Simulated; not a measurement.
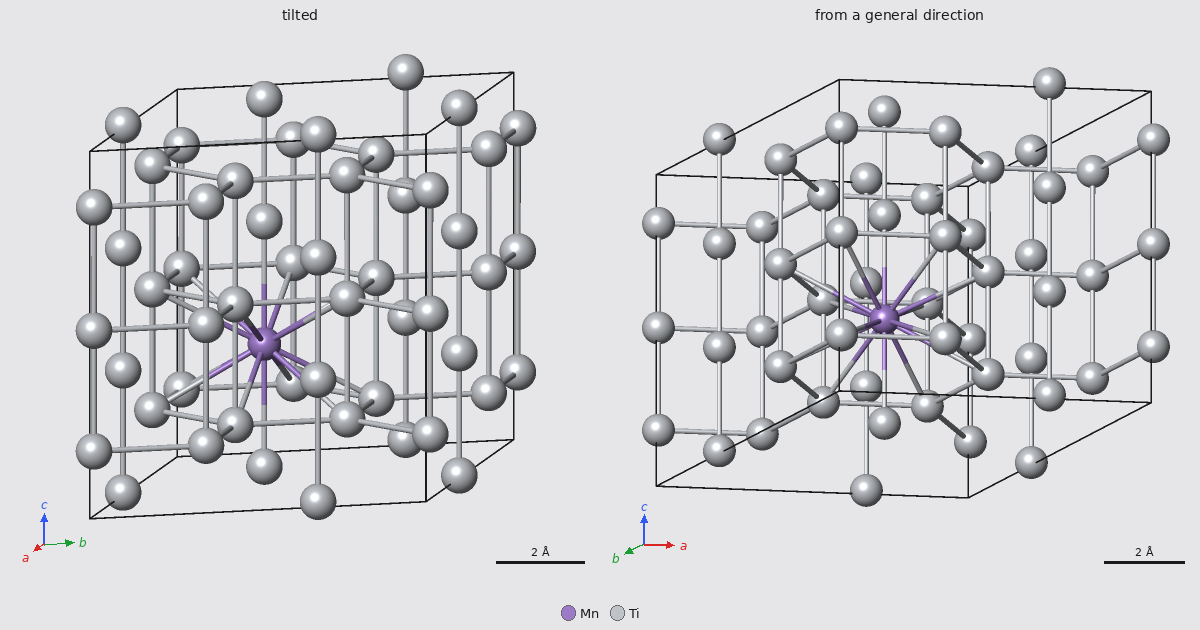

The structure above is drawn in ball-and-stick style and viewed slightly off an axis and from a general direction. One supercell is framed, with atoms on its boundary repeated. The host is Ti, in a cell of 27 sites, and the cell is neutral.

> Name the defect and give its surroundings.

Manganese on a titanium site (a substitutional impurity). It is bonded to 14 Ti at about 2.8 to 3.0 Å. Some metal-metal contacts may not be counted.

Calculation details: unnamed code, DFT PBE, scalar-relativistic, plane waves, PAW; plane waves up to 420 eV, a 4×4×3 k-point mesh, Gaussian smearing of 0.1 eV, collinear spins.

> Is the defect magnetic?

Yes, a net moment of 3.2 μB per cell in this solution.

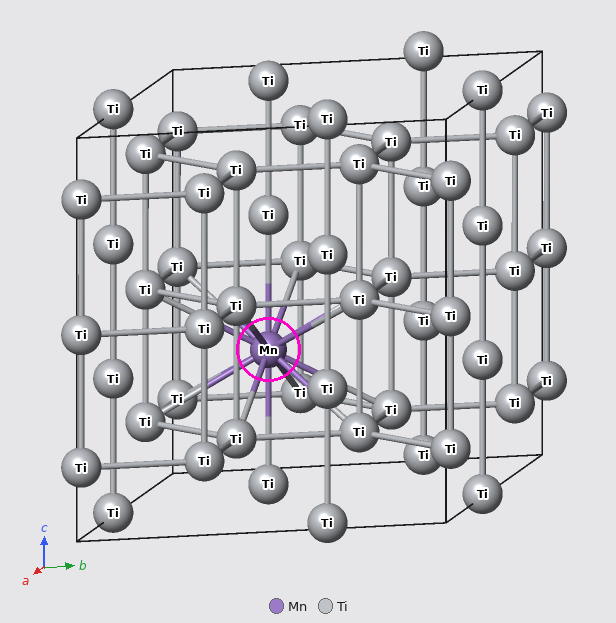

The same cell with a ring at the defect's site.

The atoms were relaxed in the host's cell with the program, DFT PBE, scalar-relativistic, plane waves, PAW.

Cost: the PBE relaxation behind this (27 atoms in its input) needed 3.1 min on 4 threads of virtual AMD Turin (Zen 5), with a peak memory of 2.8 GiB. The machine was shared, so the time is rough. The program was a development build.
